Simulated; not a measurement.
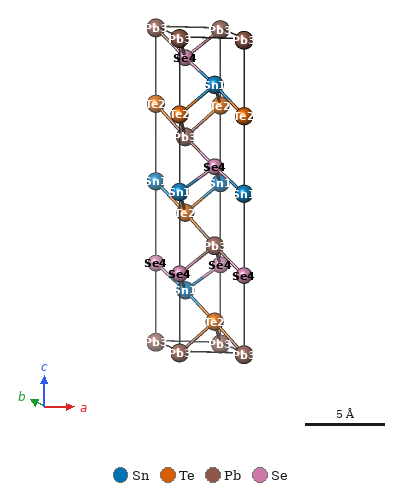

*The structure as given in the input (ball-and-stick view of the cell 3 times as large as that of the calculation, set on its symmetry axes, seen slightly off an axis; atoms are numbered from 1 in the order of the input). An atom can appear more than once, as a periodic image.*

**Single-point calculation, with input and output: SnPbTeSe**

The run: single-point calculation of SnPbTeSe (R3m, 4 atoms in the cell). Method and program: DFT, PBE, plane waves, PAW, no spin polarisation.

The structure derives from a Materials Project entry. The geometry comes from this level: r2scan-rvv10 (a point of a series of strains). It belongs to a series of runs on one base structure; here: hydrostatic strain -6.0%. Figures and captions count atoms from 1; the log counts them from 0 in places.

Output:
```
basis.fft_grid_basis auto: the FFT boxes are laid along the combinations [[1, -1, 0], [0, 1, 0], [0, -1, 1]] of the cell's own vectors, 4.149, 7.178 and 4.149 Å long. The dense box has 30×48×30 points. Along the cell's own vectors, as sized, it would have 48×48×48, 2.56 times as many. Of the 6 symmetry operations that the crystal satisfies within crystal.symmetry.tolerance (time reversal apart; of a slab, those that keep its plane) the dense box along the cell's own vectors carries 6, and the one as laid loses 4 of those. basis.fft_grid_basis: typed keeps the cell's own vectors: state it where this run's energies or levels are differenced outside the engine with another run's, or held beside a run that keeps those vectors. Those combinations have planes normal to reciprocal vector 3, as the cell's own vectors have. Each planar average written beside output.write_density, output.write_potential has a row for each plane of the box: 30. The volumetric files lie along those combinations, not along the cell's own vectors: a cube or XSF file states them, and fields.json those of NumPy files.
scf.n_extra_bands = 5 over 30 filled bands (N_el = 60.0): the run solves 35 bands
Engine: dft, aarch64-unknown-linux-gnu
Pseudopotentials: kind: paw
Pseudopotential: Sn, paw, valence charge 14, recommended cutoff 420 eV (normal), Sn.paw
Pseudopotential: Te, paw, valence charge 16, recommended cutoff 420 eV (normal), Te.paw
Pseudopotential: Pb, paw, valence charge 14, recommended cutoff 420 eV (normal), Pb.paw
Pseudopotential: Se, paw, valence charge 16, recommended cutoff 420 eV (normal), Se.paw
Functional definition: PBE
  parameter kappa = 0.804
  parameter beta = 0.06672455060314922
  exchange = pbe_x(kappa = kappa, mu = beta*pi^2/3)
  correlation = pbe_c(beta = beta)
Crystal: 4 atoms, lattice volume = 100.864 Å³
Basis set: ecut = 420 eV, 1937 PW (Γ), FFT grids on a1−a2, a2, −a2+a3, exchange–correlation on 60×96×60 points (8 copies of the dense FFT grid, shifted against one another)
Bands: 35, of which v1, the nominal top of the filled ones, is band 30 counted from 1 (29 counted from 0)
Symmetry: 6 space group operations
Space group: R3m (ITA 160), of the structure as read, at distance tolerance 4.7e-5 Å
k-points: 65 of 512 (time reversal used)
Non-local potential: Sn, projectors of the file, l = 0: 2, l = 1: 2, l = 2: 2, l = 3: 2
Non-local potential: Te, projectors of the file, l = 0: 2, l = 1: 2, l = 2: 2, l = 3: 2
Non-local potential: Pb, projectors of the file, l = 0: 2, l = 1: 2, l = 2: 2, l = 3: 2
Non-local potential: Se, projectors of the file, l = 0: 2, l = 1: 2, l = 2: 3, l = 3: 1
PAW form: soft (Blöchl's): semilocal exchange-correlation on the pseudo side does not see the compensation charge
PAW one-centre angular grid: Sn, 590 points (default); XC on 64 Gauss nodes
PAW one-centre angular grid: Te, 590 points (default); XC on 64 Gauss nodes
PAW one-centre angular grid: Pb, 590 points (default); XC on 64 Gauss nodes
PAW one-centre angular grid: Se, 590 points (default); XC on 64 Gauss nodes
Initial density: superposition of atomic densities (neutral atoms: chi_scale 0, normalization atom), corrected by the library's trained network
Initial wavefunctions: pseudopotential atomic-orbital guess
Functional: x = pbe(κ = 0.804, μ = 0.2195149727645171), c = pbe(β = 0.06672455060314922)
SCF iter   1: F=—  HF=-30380.340817 eV  |F-HF|=—  |Δ(HF+E_count)|=         —  Δρ=1.59e-3  dr2=7.97e-3  ethr=1.77e-3  ⟨swp⟩=8.5  Hψ=10295  notcnv=0
preconditioner: auto → Resta (q_TF=auto, 2.502 Å⁻¹)  ε∞=3.3  [insulator: Δε(μ)=0.282 eV  Ē_g=15.589 eV  σ=0.020 eV  W_gap=1.00  n_scr=28 (ndim 8)  ℏωp=23.4 eV  f_vac=0.001  D(μ)=0.00/eV (n_scr^D=0)  ε∞_Penn≈3.3]
SCF iter   2: F=—  HF=-30380.336916 eV  |F-HF|=—  |Δ(HF+E_count)|=   3.90e-3  Δρ=6.24e-4  dr2=3.00e-4  ethr=1.33e-5  ⟨swp⟩=3.0  Hψ=4737  notcnv=0  defer=56
SCF iter   3: F=—  HF=-30380.336921 eV  |F-HF|=—  |Δ(HF+E_count)|=   5.39e-6  Δρ=2.95e-4  dr2=6.43e-5  ethr=5.00e-7  ⟨swp⟩=2.0  Hψ=4056  notcnv=0  defer=56
SCF iter   4: F=—  HF=-30380.336974 eV  |F-HF|=—  |Δ(HF+E_count)|=   5.27e-5  Δρ=9.96e-5  dr2=8.46e-6  ethr=1.07e-7  ⟨swp⟩=2.1  Hψ=3071  notcnv=0  defer=56
SCF iter   5: F=—  HF=-30380.336982 eV  |F-HF|=—  |Δ(HF+E_count)|=   8.16e-6  Δρ=2.76e-5  dr2=8.38e-7  ethr=1.41e-8  ⟨swp⟩=3.0  Hψ=4164  notcnv=0  defer=56
SCF iter   6: F=-30380.336983 eV  HF=-30380.336983 eV  |F-HF|=4.22e-8  |Δ(HF+E_count)|=   8.12e-7  Δρ=5.93e-6  dr2=4.32e-8  ethr=1.67e-10  ⟨swp⟩=14.7  Hψ=18723  notcnv=0
SCF 1 converged in 6 iterations: F = -30380.336983 eV  dr2 = 4.32e-8
  Residual-converged pass: ⟨swp⟩=1.0  Hψ=2535  notcnv=0  max |occ|·‖R‖ = 7.1e-9 eV (tolerance 1.0e-8 eV)  dr2=4.32e-8  dr2_onsite=1.75e-9  max |Δocc| = 8.9e-13
  greatest PAW one-centre occupation: 1.000 electrons in one spin orbital (limit 2), on the Se atom at site 3 (counted from 0), in its partial waves of l = 2
NSCF: frozen V_eff on 10 k-points
SCF converged after 6 iterations
Free energy (F): -30380.336983 eV
Harris-Foulkes:  -30380.336983 eV  (|F-HF|=4.22e-8)
Internal energy: -30380.336980 eV  (E = F + TS)
E sigma→0 (E₀):  -30380.336982 eV
Entropy (-TS):   -0.000003 eV (-0.001 meV/atom)
Fermi energy:    12.362216 eV
--- Per-component energies (eV) ---
  E_band       = -635.341666
  E_kinetic    = 783.743236
  E_local      = -5167.334660  (includes V_loc(G=0)·N_el)
  E_nonlocal   = -588.083020
  E_hartree    = 2809.861974
  E_xc         = -838.334495
  E_vxc        = -439.081361  (∫ρ·V_xc dr)
  E_paw        = -21111.676596  (= ΣΔE_a)
  E_vpaw       = -844.305525  (= ΣTr[D̂ρ^β])
  E_aug_tail   = -0.000742  (compensation charges beyond the density's cutoff)
  E_ewald      = -6268.512678
  E_smearing   = -0.000003  (= −TS)
  E_closure    = 0.000000  (closes the sum)
  Σ components = -30380.336983   (vs F -30380.336983, Δ=0.00e0)
--- Forces (eV/Å), atoms counted from 1 ---
  atom   1  Sn     0.00000000    -0.00000000    -0.00979235
  atom   2  Te     0.00000000     0.00000000    -0.00233104
  atom   3  Pb     0.00000000     0.00000000     0.02294872
  atom   4  Se     0.00000000     0.00000000    -0.01081700
  max |Σ_I F_I| component: 8.34e-6 eV/Å
--- Stress (GPa, compression-positive) ---
       15.428201       0.000000       0.000000
        0.000000      15.428201       0.000000
        0.000000       0.000000      15.313121
  P = ⅓ Tr σ = 15.3898 GPa (153.898 kbar)
--- Band table (eV; the first three rows and the last of 65) ---
  k-point 0: bands = ["-35.9983", "-35.9983", "-35.9819", "-35.9819", "-35.9739", "-24.9814", "-24.9814", "-24.9790", "-24.9614", "-24.9614", "-9.6059", "-9.6059", "-9.5835", "-9.5760", "-9.5760", "-5.1158", "-5.1158", "-5.0774", "-5.0553", "-5.0553", "-2.7104", "-0.5061", "2.5846", "7.3174", "9.2729", "9.2729", "9.6563", "10.4886", "10.4886", "12.2382", "12.7992", "12.9500", "12.9500", "16.7114", "16.7129"]
  k-point 1: bands = ["-35.9983", "-35.9983", "-35.9819", "-35.9819", "-35.9739", "-24.9815", "-24.9814", "-24.9788", "-24.9614", "-24.9610", "-9.6098", "-9.6042", "-9.5818", "-9.5769", "-9.5750", "-5.1324", "-5.1101", "-5.0723", "-5.0600", "-5.0534", "-2.5740", "-0.3927", "2.7493", "6.4809", "8.7581", "9.0709", "9.5792", "10.1576", "10.4412", "11.3586", "13.3397", "13.5136", "15.0384", "15.2716", "16.2337"]
  k-point 2: bands = ["-35.9983", "-35.9982", "-35.9819", "-35.9819", "-35.9739", "-24.9818", "-24.9814", "-24.9784", "-24.9613", "-24.9601", "-9.6197", "-9.6010", "-9.5813", "-9.5747", "-9.5713", "-5.1751", "-5.1010", "-5.0740", "-5.0534", "-5.0441", "-2.1929", "-0.0999", "3.1243", "5.3058", "7.0504", "8.6507", "9.3045", "9.6156", "10.1613", "11.4991", "13.4043", "14.5678", "14.7289", "15.7394", "15.9863"]
  k-point 64: bands = ["-35.9983", "-35.9983", "-35.9819", "-35.9819", "-35.9739", "-24.9814", "-24.9814", "-24.9790", "-24.9614", "-24.9614", "-9.6059", "-9.6059", "-9.5834", "-9.5760", "-9.5760", "-5.1158", "-5.1158", "-5.0763", "-5.0554", "-5.0554", "-2.5042", "-1.1125", "4.1272", "5.3723", "9.2726", "9.2726", "10.3312", "10.3312", "10.9487", "11.5546", "14.0678", "14.2552", "14.2552", "14.6229", "14.6229"]
```

File bands.tsv:
```
# k_distance	band_0	band_1	band_2	band_3	band_4	band_5	band_6	band_7	band_8	band_9	band_10	band_11	band_12	band_13	band_14	band_15	band_16	band_17	band_18	band_19	band_20	band_21	band_22	band_23	band_24	band_25	band_26	band_27	band_28	band_29	band_30	band_31	band_32	band_33	band_34
# fermi_ev = 12.362216
# lock_threshold_ev = 1e-6
# [0, 0, 0] at k_distance = 0.000000
# [-0.5, -0.5, -0.5] at k_distance = 0.464273
# [-0.5, -0.1875501262, -0.8124498738] at k_distance = 1.410675
# [-0.1875501262, 0.1875501262, -0.5] at k_distance = 1.739010
# [0, 0, -0.5] at k_distance = 2.307094
# [0, 0.3437750631, -0.3437750631] at k_distance = 2.850941
# [-0.3437750631, 0, -0.6562249369] at k_distance = 3.165266
# [-0.5, 0, -0.5] at k_distance = 3.638468
# [-0.028646, -0.005208, -0.003906] at k_distance = 4.544662
# [-0.076823, 0.44401, 0.460938] at k_distance = 5.468218
# levels_relative_to = fermi_ev
# free_energy_ev = -30380.336983
# largest_residual_norms_ev = 3.652e-4 3.828e-4 2.840e-4 2.352e-4 5.442e-4 7.529e-4 9.829e-4 8.503e-4 7.440e-4 8.275e-4 4.405e-4 5.673e-4 4.873e-4 5.245e-4 5.286e-4 5.635e-4 7.491e-4 5.622e-4 4.819e-4 6.894e-4 8.483e-4 1.342e-3 9.811e-4 1.471e-3 1.351e-3 1.341e-3 1.364e-3 1.457e-3 1.199e-3 1.143e-3 1.039e-3 1.012e-3 1.173e-3 2.111e-3 2.502e-3
0.000000	-48.360538	-48.360538	-48.344071	-48.344071	-48.336157	-37.343584	-37.343584	-37.341250	-37.323604	-37.323604	-21.968127	-21.968127	-21.945736	-21.938210	-21.938210	-17.478017	-17.478017	-17.439582	-17.417519	-17.417519	-15.072634	-12.868288	-9.777574	-5.044861	-3.089294	-3.089294	-2.705926	-1.873599	-1.873599	-0.124004	0.437002	0.587826	0.587826	4.349185	4.350709
0.464273	-48.360538	-48.360538	-48.344071	-48.344071	-48.336158	-37.343582	-37.343582	-37.341256	-37.323604	-37.323604	-21.968092	-21.968092	-21.945637	-21.938180	-21.938180	-17.478058	-17.478058	-17.438559	-17.417613	-17.417613	-14.866422	-13.474685	-8.234984	-6.989940	-3.089617	-3.089617	-2.031051	-2.031051	-1.413559	-0.807655	1.705563	1.892944	1.892944	2.260681	2.260681
1.410675	-48.360441	-48.360413	-48.344105	-48.344100	-48.336054	-37.344176	-37.344045	-37.339695	-37.322297	-37.321884	-21.983369	-21.975660	-21.936397	-21.934061	-21.931140	-17.551601	-17.514259	-17.416644	-17.408625	-17.398186	-13.630355	-11.683831	-9.425974	-8.512667	-5.662209	-5.577748	-4.249757	-3.821576	-2.384524	-1.751567	1.931322	2.157725	3.073992	4.068341	4.834077
1.739010	-48.360441	-48.360413	-48.344105	-48.344100	-48.336054	-37.344176	-37.344045	-37.339695	-37.322297	-37.321884	-21.983369	-21.975660	-21.936397	-21.934061	-21.931140	-17.551601	-17.514259	-17.416644	-17.408625	-17.398186	-13.630355	-11.683831	-9.425974	-8.512667	-5.662209	-5.577748	-4.249757	-3.821576	-2.384524	-1.751567	1.931322	2.157725	3.073992	4.068341	4.834077
2.307094	-48.360523	-48.360356	-48.344121	-48.344079	-48.336065	-37.344490	-37.343645	-37.339912	-37.323438	-37.320994	-21.996429	-21.961251	-21.946880	-21.929456	-21.925952	-17.597548	-17.460086	-17.447755	-17.394823	-17.382949	-13.793915	-11.995598	-9.240241	-8.394659	-5.146143	-4.778060	-4.186453	-3.301058	-3.029488	-2.618294	2.777369	2.831889	3.140369	3.460604	4.141578
2.850941	-48.360434	-48.360419	-48.344104	-48.344102	-48.336053	-37.344151	-37.344076	-37.339682	-37.322191	-37.321976	-21.982649	-21.976476	-21.935803	-21.934044	-21.931660	-17.549468	-17.516883	-17.414678	-17.409493	-17.399080	-13.624019	-11.672604	-9.418693	-8.484745	-6.022609	-5.097903	-4.746500	-3.572950	-2.695054	-0.979918	0.900744	2.822699	2.944813	4.203263	4.827618
3.165266	-48.360434	-48.360419	-48.344104	-48.344102	-48.336053	-37.344151	-37.344076	-37.339682	-37.322191	-37.321976	-21.982649	-21.976476	-21.935803	-21.934044	-21.931660	-17.549468	-17.516883	-17.414678	-17.409493	-17.399080	-13.624019	-11.672604	-9.418693	-8.484745	-6.022609	-5.097903	-4.746500	-3.572950	-2.695054	-0.979918	0.900744	2.822699	2.944813	4.203263	4.827618
3.638468	-48.360522	-48.360356	-48.344119	-48.344078	-48.336065	-37.344483	-37.343644	-37.339915	-37.323434	-37.320990	-21.996601	-21.961296	-21.946946	-21.929499	-21.925963	-17.595415	-17.459548	-17.447628	-17.394368	-17.382889	-13.812802	-11.869100	-9.837960	-7.159050	-6.759226	-4.668637	-4.542339	-2.232004	-2.160536	-0.225680	0.371574	0.629759	0.648480	2.159448	5.815155
4.544662	-48.360538	-48.360536	-48.344071	-48.344071	-48.336156	-37.343590	-37.343583	-37.341242	-37.323602	-37.323586	-21.968278	-21.968053	-21.945662	-21.938251	-21.938171	-17.478640	-17.477776	-17.439367	-17.417747	-17.417459	-15.067333	-12.864548	-9.770106	-5.092234	-3.097934	-3.063936	-2.701980	-1.942132	-1.887901	-0.100004	0.191892	0.610337	0.917701	4.244596	4.324983
5.468218	-48.360523	-48.360358	-48.344119	-48.344079	-48.336066	-37.344479	-37.343647	-37.339927	-37.323433	-37.321018	-21.996294	-21.961375	-21.946846	-21.929638	-21.926141	-17.594444	-17.459819	-17.447319	-17.394746	-17.383463	-13.820100	-11.900152	-9.810370	-7.289700	-6.537087	-4.642622	-4.518116	-2.446634	-2.208772	-0.151946	-0.031015	0.726758	1.224080	2.195322	5.759654
```

File v_z.tsv:
```
# z_ang	v_es[eV]	v_tot[eV]
# format = dft-planar-average/11
# xc	pbe
# density_cutoff_ev	1680
# datasets	Sn=:simpson_from_first_knot:soft	Te=:simpson_from_first_knot:soft	Pb=:simpson_from_first_knot:soft	Se=:simpson_from_first_knot:soft
# lattice	2.074360496	1.197632591	6.766697367
# lattice	-2.074360496	1.197632591	6.766697367
# lattice	0.000000000	-2.395265181	6.766697367
# sites	4
# site	50	0.000000000	0.000000000	10.021139809
# site	52	0.000000000	0.000000000	5.013838323
# site	82	0.000000000	0.000000000	0.112678195
# site	34	0.000000000	0.000000000	15.302481828
0.000000	6.303373e0	-4.415740e0
0.239271	6.229673e0	-4.497307e0
0.478542	6.266902e0	-4.447496e0
0.717813	6.551267e0	-4.128676e0
0.957083	7.133116e0	-3.475176e0
1.196354	7.942593e0	-2.559103e0
1.435625	8.787477e0	-1.597047e0
1.674896	9.427429e0	-8.611912e-1
1.914167	9.706073e0	-5.375940e-1
2.153438	9.618353e0	-6.471249e-1
2.392709	9.345852e0	-1.003754e0
2.631979	9.168907e0	-1.303448e0
2.871250	9.235335e0	-1.363406e0
3.110521	9.513762e0	-1.189138e0
3.349792	9.870241e0	-8.982984e-1
3.589063	1.008350e1	-6.870123e-1
3.828334	1.001185e1	-6.752040e-1
4.067605	9.679028e0	-8.480457e-1
4.306875	9.252489e0	-1.077373e0
4.546146	8.908791e0	-1.232865e0
4.785417	8.729605e0	-1.266573e0
5.024688	8.690929e0	-1.225711e0
5.263959	8.622375e0	-1.291923e0
5.503230	8.373206e0	-1.602350e0
5.742501	7.935315e0	-2.140890e0
5.981771	7.423097e0	-2.778270e0
6.221042	6.980522e0	-3.356522e0
6.460313	6.680017e0	-3.788210e0
6.699584	6.513239e0	-4.071883e0
6.938855	6.403515e0	-4.270123e0
```

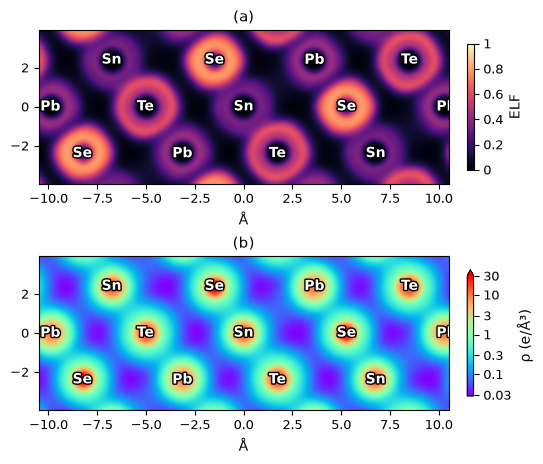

*(a) electron localisation function; (b) valence pseudo-density on the (110) plane of the conventional cell.*

The section cuts through Sn, Te, Pb and Se sites. Sn–Se (2.82 Å): ρ at the midpoint is about 0.31 e/Å³; the ELF peaks at about 0.80 in the valence shell of Se, 0.8 Å from its nucleus, and drops to about 0.30 between the two atoms. Pb–Se (2.91 Å): the density is about 0.27 e/Å³ at the midpoint; the ELF peaks at about 0.80 in the valence shell of Se, 0.8 Å from its nucleus, and drops to about 0.25 between the two atoms. Sn–Te (2.97 Å): ρ at the midpoint is about 0.3 e/Å³; the ELF is about 0.50 at the midpoint. Te–Pb (3.04 Å): the density is about 0.27 e/Å³ at the midpoint; the ELF peaks at about 0.60 in the valence shell of Te, 1.2 Å from its nucleus, and drops to about 0.30 between the two atoms. Away from the nuclei the density in this plane falls to 0.03 e/Å³ at its lowest. Core electrons are frozen (PAW), so the fields are smoothed inside the atomic spheres.

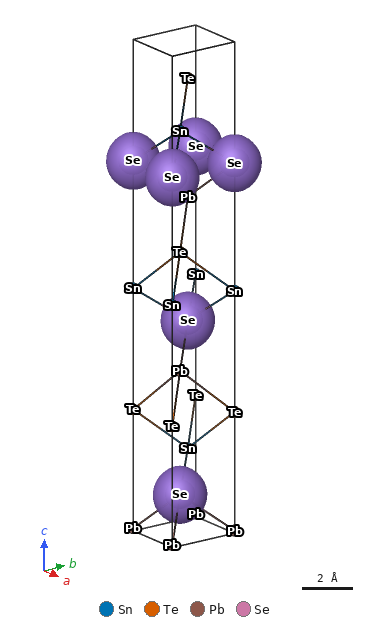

*Isosurface of the ELF at 0.7 (purple), seen slightly off an axis. Only the valence region is drawn (cores and ρ < 0.01 e/Å³ removed). Sticks mark near contacts. The outline is the cell set on symmetry axes.*

Along the contacts the grid gives the following. Sn–Se (2.82 Å): the ELF peaks at about 0.80 in the valence shell of Se, 0.8 Å from its nucleus, and drops to about 0.30 between the two atoms. Pb–Se (2.91 Å): the ELF peaks at about 0.80 in the valence shell of Se, 0.8 Å from its nucleus, and drops to about 0.25 between the two atoms.

This output came from the following input.

Input:
```yaml
crystal:
  lattice:
    - [2.0743604957, 1.1976325906, 6.7666973675]
    - [-2.0743604957, 1.1976325906, 6.7666973675]
    - [0.0, -2.3952651812, 6.7666973675]
  atoms:
    - { symbol: Sn, position: [0.4936499676, 0.4936499676, 0.4936499676] }
    - { symbol: Te, position: [0.2469859889, 0.2469859889, 0.2469859889] }
    - { symbol: Pb, position: [0.0055506248, 0.0055506248, 0.0055506248] }
    - { symbol: Se, position: [0.7538134187, 0.7538134187, 0.7538134187] }
kpoints:
  mp_grid: { grid: [8, 8, 8] }
  band_path:
    path:
      - [0.0, 0.0, 0.0]
      - [-0.5, -0.5, -0.5]
      - [-0.5, -0.1875501262, -0.8124498738]
      - [-0.1875501262, 0.1875501262, -0.5]
      - [0.0, 0.0, -0.5]
      - [0.0, 0.3437750631, -0.3437750631]
      - [-0.3437750631, 0.0, -0.6562249369]
      - [-0.5, 0.0, -0.5]
      - [-0.028646, -0.005208, -0.003906]
      - [-0.076823, 0.44401, 0.460938]
    npoints: 1
hamiltonian:
  xc: pbe
scf:
  occupations: { method: fermi_dirac, width: 0.02 }
  n_extra_bands: 5
output:
  forces: true
  stress: true
  eigenvalues: true
  write_density: true
  write_potential: true
  elf: true
  volumetric_format: npy
```

Launched with:
```bash
dft run input.yaml --threads 4 --pin off --max-ram 4608MiB --backend cpu --events-out ev --progress --plain --runs-dir out
```

Results in brief:

| quantity | value |
| --- | --- |
| outcome | converged |
| space group (tolerance 0.01 Å) | R3m (160) |
| electrons treated | 60 |
| free energy | −30380.3370 eV |
| Fermi energy | 12.362 eV |
| band gap | 0.07 eV |
| pressure | 15.39 GPa |
| largest force (length of the vector) | 0.023 eV/Å |
| hardware | 4 threads of Arm Neoverse V2, 24 GiB of memory available, shared host |
| wall time | 7.4 s (CPU time 28 s) |
| peak memory | 0.54 GiB |

Notes:

Spin–orbit coupling is left out, which matters for Pb. The cell is under a pressure of 15.4 GPa at this level, so it is not at its equilibrium volume.
